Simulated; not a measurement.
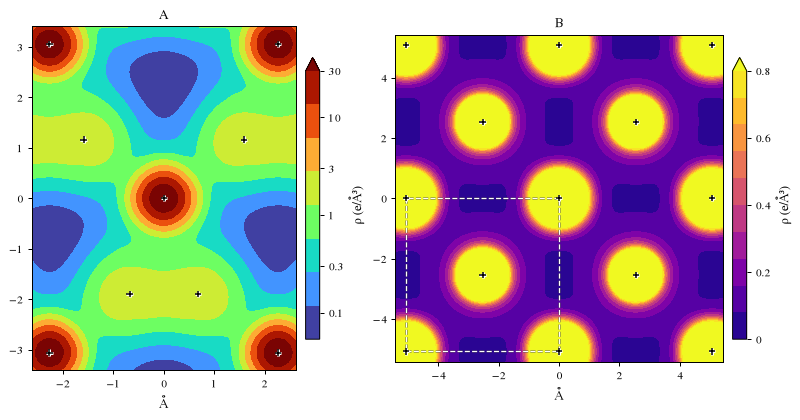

The valence charge density (pseudo) of 2 systems, each on a plane through atoms (crosses mark nuclei in the plane).

Level of theory: DFT r2SCAN, scalar-relativistic, plane waves, PAW.

System 1: La$_{3}$In, the (001) plane of the conventional cell. Space group Pm-3m.

```yaml
crystal:
  lattice:
    - [5.07704, 0.00000, 0.00000]
    - [0.00000, 5.07704, 0.00000]
    - [0.00000, 0.00000, 5.07704]
  atoms:
    - { symbol: La, position: [0.00000, 0.50000, 0.50000] }
    - { symbol: La, position: [0.50000, 0.00000, 0.50000] }
    - { symbol: La, position: [0.50000, 0.50000, 0.00000] }
    - { symbol: In, position: [0.00000, 0.00000, 0.00000] }
```

System 2: LaNiC$_{2}$, the (100) plane of the conventional cell. Space group Amm2; a cell that goes back to a database of computed crystals (as listed there, or changed since), not necessarily the ambient phase; computed without spin polarisation.

> Match each panel to its system.

Panel A is system 2, LaNiC$_{2}$: the plane holds Ni and C. C–C (1.36 Å): ρ at the midpoint is about 2.2 e/Å³. Panel B is system 1, La$_{3}$In: the plane holds La and In. La–In (3.59 Å): ρ at the midpoint is about 0.12 e/Å³.

Of two timed runs behind this (r2SCAN cell relaxation; inputs of 4 atoms), the shorter took 15 s of wall time and the longer 6.1 min, on 2 threads of Arm Neoverse V2 or Intel Xeon Platinum 8488C (Sapphire Rapids). Launch command: `dft run input.yaml --threads 2 --pin off --max-ram 5120MiB --backend cpu --events-out ev --progress --plain --runs-dir out`. The hosts were shared, and the program was a development build.
